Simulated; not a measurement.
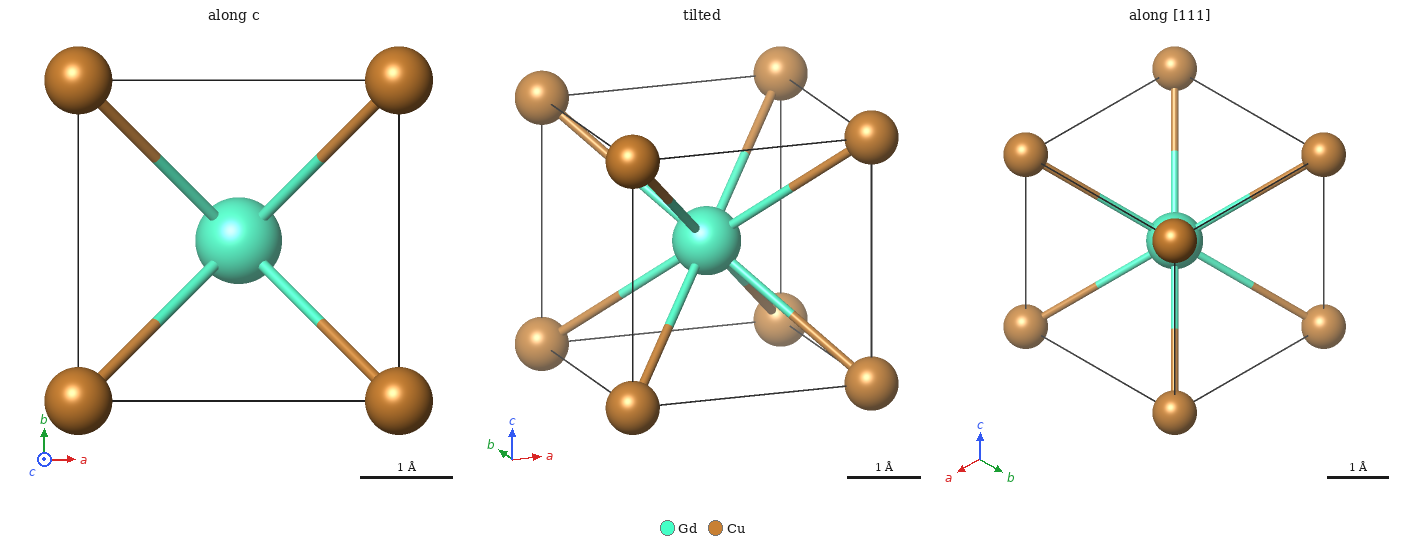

We look at a ball-and-stick model of the crystal along the c axis, slightly off an axis and along [111]. Thin lines show the conventional unit cell, with boundary atoms drawn in all their periodic places.

Cell constants: a = 3.50 Å, b = 3.50 Å, c = 3.50 Å, α = 90.00°, β = 90.00°, γ = 90.00°.

Sticks mark Cu–Gd up to 3.40 Å (cut-off distances).

Question: Count the atoms and give the formula.

Answer: GdCu. The cell holds 1 Gd, 1 Cu, counting shared atoms by their share.

Question: What is the Hermann-Mauguin symbol of the space group?

Answer: Pm-3m (No. 221), with Gd on 1b and Cu on 1a.

Question: What does the coordination shell of Gd look like?

Answer: Eight Cu in a cubic arrangement at about 3.0 Å.

Question: What is the topology of the bonding, in broad terms?

Answer: The bonds build a three-dimensional framework.

The initial geometry was a structure as deposited in the Crystallography Open Database. Earlier steps of the study may have refined or changed the cell and positions. It was the input of a calculation with the program.

At this level of theory the cell isn't at rest (stretched, at -6 GPa), so its distances can differ from those at equilibrium, the more so the softer the solid.

The run behind this (2 atoms in its input) took 11 s (wall time) on one thread of Arm Neoverse V2, with a peak memory of 0.47 GiB. Launch command: `dft run input.yaml --threads 1 --pin off --max-ram 3072MiB --backend cpu --events-out ev --progress --plain --runs-dir out`. The host was shared, so the time is rough. The program was a development build.
